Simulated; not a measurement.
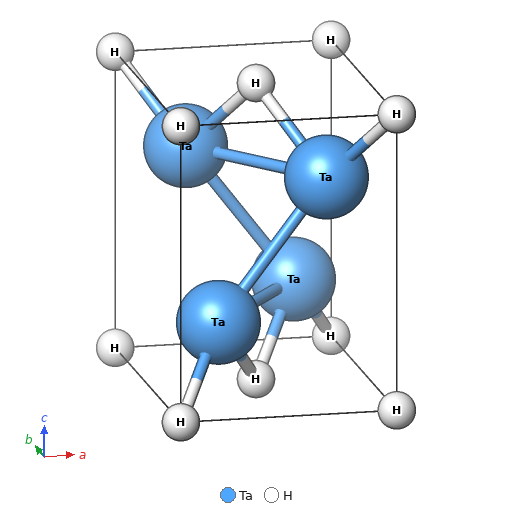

System: Ta₂H, space group C222 (No. 21). The picture shows the conventional cell.

The given structure:
```
CELL_PARAMETERS angstrom
1.72050 -2.37147 0.00000
1.72050 2.37147 0.00000
0.00000 0.00000 4.75857
ATOMIC_POSITIONS crystal
Ta 0.00000 0.50000 0.26457
Ta 0.50000 0.00000 0.73543
H 0.00000 0.00000 0.00000
```

Computed with an electronic-structure code: volume and cell lengths of one structure relaxed by several density functionals; plane waves with PAW datasets, Γ-centred k mesh. All runs: no spin polarisation.

- occupations: Gaussian
- smearing width: 0.1 eV

The space group named is that of the starting cell.

What does the calculation give for the volume by functional? The cases: PBE; PBE+D3(BJ); LDA.

LDA gives 12.391 Å³/atom, PBE+D3(BJ) 12.679 Å³/atom and PBE 13.062 Å³/atom.

```csv
functional,volume (Å³/atom)
PBE,13.062
PBE+D3(BJ),12.679
LDA,12.391
```

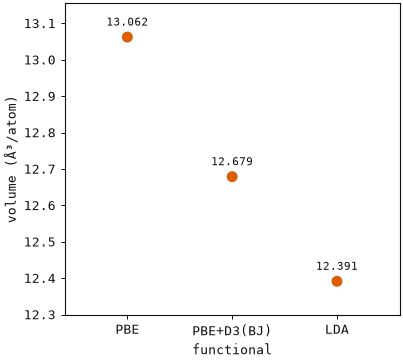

Cost: 3 of the runs behind this (inputs of 3 atoms) took 2.1 to 4.2 min of wall time each, on 1 to 2 threads of Arm Neoverse V1. The hosts were shared, and the program was a development build.
